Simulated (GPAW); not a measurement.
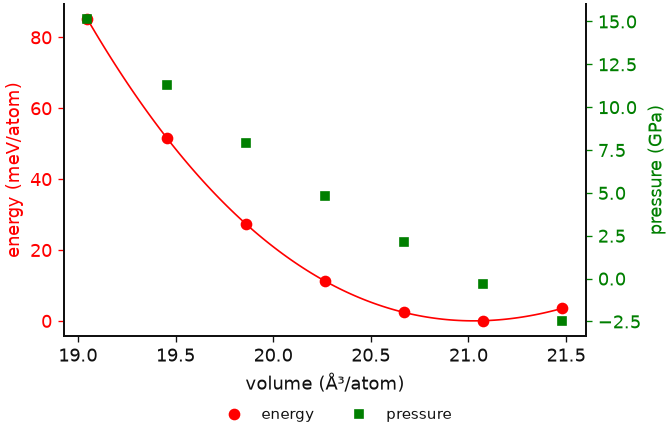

The figure shows the energy and pressure against volume for PtSe₂, space group P-3m1 (No. 164).

Starting cell:
```xyz
3
Lattice="3.7240 0.0000 0.0000 -1.8620 3.2251 0.0000 0.0000 0.0000 5.0620" Properties=species:S:1:pos:R:3 pbc="T T T"
Pt    0.0000    0.0000    0.0000
Se    1.8620    1.0750    3.7965
Se    0.0000    2.1501    1.2655
```

Method: PAW DFT in plane waves, on a grid or in atomic orbitals, no spin polarisation; energies at scaled volumes of the given cell, shape and fractions fixed, counted from the fit's minimum, third-order Birch-Murnaghan fit (GPAW 26.7.0). Level: r2SCAN.

| setting | value |
| --- | --- |
| k mesh | 7×7×4 |
| occupations | Fermi–Dirac |
| smearing width | 0.05 eV |
| potentials | GPAW PAW data sets (gpaw data 1.2.1) |
| wave cutoff | 600 eV |
| program settings | basis pw |

Q: Give the fitted equation-of-state parameters.

A: A third-order Birch–Murnaghan fit gives V0 = 21.03 Å³/atom, B0 = 121 GPa and B′ = 4.7.

Q: What does the pressure do across the range?

A: It falls from 15.12 GPa at volume 19.05 Å³/atom to −2.47 GPa at 21.48 Å³/atom, and changes sign near 21.02 Å³/atom.

Caveats: spin-orbit coupling left out, heavy elements; the atomic fractions, and in a volume scan the shape, are frozen while scaling, which makes layered, chain and framework solids too stiff.

The r2SCAN equation of state behind this (3 atoms in its input) needed 2.5 min of wall time on 4 MPI ranks of Arm Neoverse V2. The host was shared with other jobs, which can slow a run.
